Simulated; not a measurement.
LiAuF₆

The calculation's input:

```
crystal:
  lattice:
    - [2.4689904051, 1.425472275, 4.5196389735]
    - [-2.4689904051, 1.425472275, 4.5196389735]
    - [0.0, -2.85094455, 4.5196389735]
  atoms:
    - { symbol: Li, position: [0.5, 0.5, 0.5] }
    - { symbol: Au, position: [0.0, 0.0, 0.0] }
    - { symbol: F, position: [0.75849136, 0.39050833, 0.09764537] }
    - { symbol: F, position: [0.09764537, 0.75849136, 0.39050833] }
    - { symbol: F, position: [0.39050833, 0.09764537, 0.75849136] }
    - { symbol: F, position: [0.24150864, 0.60949167, 0.90235463] }
    - { symbol: F, position: [0.90235463, 0.24150864, 0.60949167] }
    - { symbol: F, position: [0.60949167, 0.90235463, 0.24150864] }
basis:
  ecutwfc: 420
kpoints:
  mp_grid: { grid: [6, 6, 6] }
hamiltonian:
  xc: pbesol
scf:
  occupations: { method: gaussian, width: 0.02 }
output:
  forces: true
  stress: true
  eigenvalues: true
  write_density: true
  write_potential: true
  elf: true
  volumetric_format: npy
relax:
  adjacent_minimum: "off"
  f_tol: 0.005
  max_steps: 80
  cell: { stress_tol: 0.05 }
```

Command:

```sh
dft run input.yaml --threads 4 --pin off --max-ram 9216MiB --backend cpu --events-out ev --progress --plain --runs-dir out
```

Below, planes, directions and counts refer to the conventional cell (a = 5.06 Å, b = 5.06 Å, c = 13.66 Å, α = 90.00°, β = 90.00°, γ = 120.00°).

The fields are those of the relaxed geometry.

Space group R-3; a structure from a database of computed crystals, not necessarily the ambient phase.

Level of theory: DFT PBEsol, scalar-relativistic, plane waves, PAW.

Core electrons are frozen (PAW), and the valence fields are smoothed inside the atomic spheres.

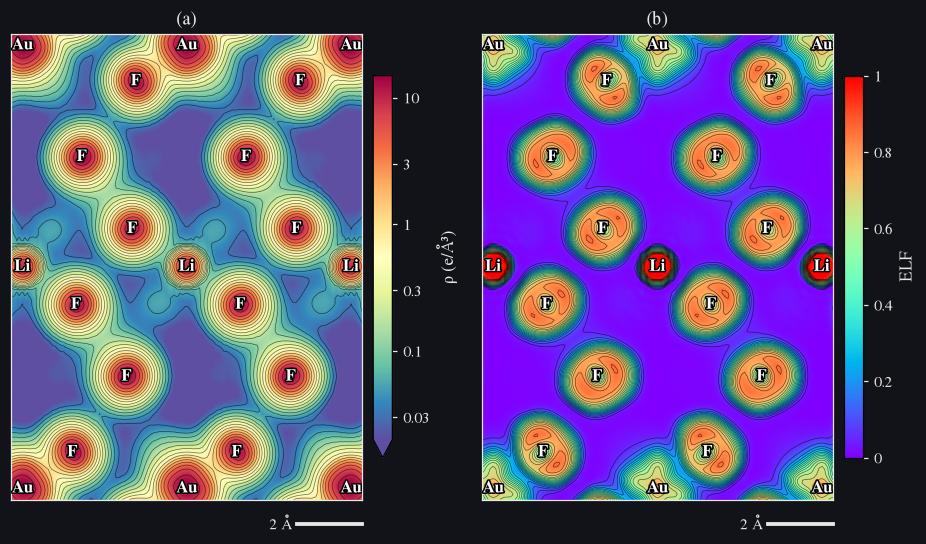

Figure 1. (a) valence electron density; (b) electron localisation function on the (010) plane of the conventional cell.

Question: Interpret the plot.

Answer: The section cuts through Li, Au and F sites.
Au–F (1.91 Å): ρ at the midpoint is about 1.1 e/Å³; the ELF peaks at about 0.75 in the valence shell of F, 0.6 Å from its nucleus, and is about 0.20 at the midpoint (no shared electron pair shows on this line).
Li–F (2.04 Å): ρ at the midpoint is about 0.22 e/Å³; the ELF peaks at about 0.80 in the valence shell of F, 0.5 Å from its nucleus, and is about 0.35 at the midpoint: a closed-shell, largely ionic contact.
Between the atoms the lowest density in this plane is 0.007 e/Å³.
The features right at Li and Au lie inside the PAW spheres, where the map follows smoothed inner orbitals and isn't to be read closely.

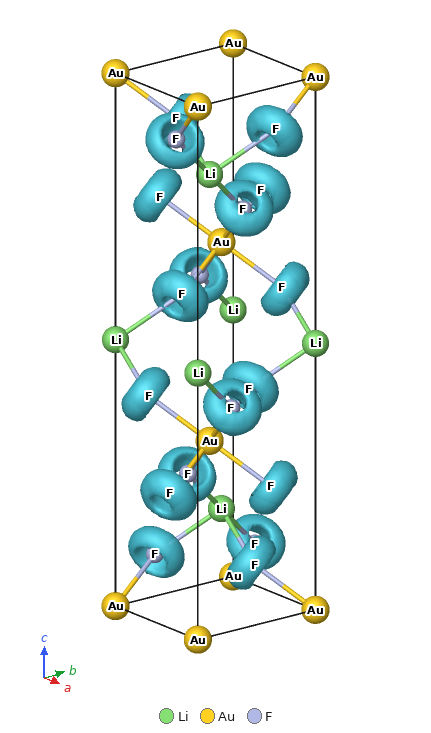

Figure 2. Isosurface of the ELF at 0.8 (cyan), seen slightly off an axis. Core shells and regions of very low density are left out. Sticks mark near contacts.

Question: Where are the electrons localised?

Answer: The surface consists of 18 regions wrapped around F (the valence shell of each), counted in one cell of 24 atoms. Any copies at cell faces, edges or corners count once.

Question: Does the calculation make it a metal, or give it a gap?

Answer: It is gapped, with a Kohn–Sham gap of 2.2 eV on the k-point mesh (the band edges may lie off the mesh, which would make the gap smaller).

Time and hardware: the PBEsol cell relaxation behind this (8 atoms in its input) took 16 s on 4 threads of Intel Xeon 6975P-C (Granite Rapids), with a peak memory of 0.58 GiB. The host was shared with other jobs. The program was a development build.
